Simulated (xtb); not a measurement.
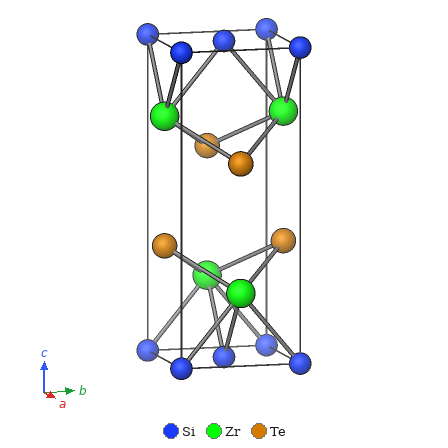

System: ZrSiTe, space group P4/nmm (No. 129). The picture shows the conventional cell.

The given structure:
```cif
data_structure
_symmetry_space_group_name_H-M 'P 1'
_symmetry_Int_Tables_number 1
_cell_length_a 7.3800
_cell_length_b 7.3800
_cell_length_c 9.5600
_cell_angle_alpha 90.000
_cell_angle_beta 90.000
_cell_angle_gamma 90.000
_cell_volume 520.68
loop_
_atom_site_label
_atom_site_type_symbol
_atom_site_fract_x
_atom_site_fract_y
_atom_site_fract_z
_atom_site_occupancy
Si1 Si 0.25000 0.25000 0.00000 1
Si2 Si 0.00000 0.00000 0.00000 1
Si3 Si 0.25000 0.75000 0.00000 1
Si4 Si 0.00000 0.50000 0.00000 1
Si5 Si 0.75000 0.25000 0.00000 1
Si6 Si 0.50000 0.00000 0.00000 1
Si7 Si 0.75000 0.75000 0.00000 1
Si8 Si 0.50000 0.50000 0.00000 1
Zr1 Zr 0.25000 0.00000 0.77000 1
Zr2 Zr 0.00000 0.25000 0.23000 1
Zr3 Zr 0.25000 0.50000 0.77000 1
Zr4 Zr 0.00000 0.75000 0.23000 1
Zr5 Zr 0.75000 0.00000 0.77000 1
Zr6 Zr 0.50000 0.25000 0.23000 1
Zr7 Zr 0.75000 0.50000 0.77000 1
Zr8 Zr 0.50000 0.75000 0.23000 1
Te1 Te 0.25000 0.00000 0.36000 1
Te2 Te 0.00000 0.25000 0.64000 1
Te3 Te 0.25000 0.50000 0.36000 1
Te4 Te 0.00000 0.75000 0.64000 1
Te5 Te 0.75000 0.00000 0.36000 1
Te6 Te 0.50000 0.25000 0.64000 1
Te7 Te 0.75000 0.50000 0.36000 1
Te8 Te 0.50000 0.75000 0.64000 1
```

Calculation (xtb 6.7.1): interatomic potential or force field; energies at scaled volumes of the given cell, shape and fractions fixed, counted from the fit's minimum, third-order Birch-Murnaghan fit.

method GFN-FF; potentials GFN FF.

What does the calculation give for the energy against volume? The volume takes the values 20.39, 20.83, 21.26, 21.70, 22.13, 22.56, 23.00 Å³/atom.

A third-order Birch–Murnaghan fit gives V0 = 20.44 Å³/atom, B0 = 71.4 GPa and B′ = 4.0. The energy rises from 0.01 meV/atom at volume 20.39 Å³/atom to 58.75 meV/atom at 23.00 Å³/atom.

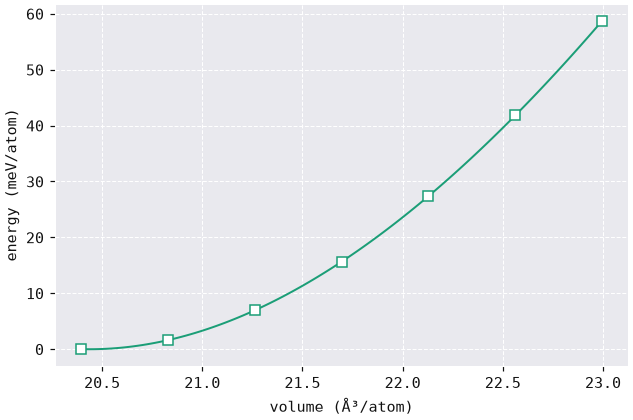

Limits of the calculation: the fit and the printed pressures don't fully agree, or the minimum lies near the end of the range; periodic GFN-FF energy per atom depends on the supercell; shape and atomic fractions are frozen while scaling, which makes layered, chain and framework solids too stiff.

Time and hardware: the xtb run behind this took 0.6 s (wall time) on one thread of Arm Neoverse N1. The command was `xtb POSCAR --gfnff --grad`. The host was shared, so the time is rough.
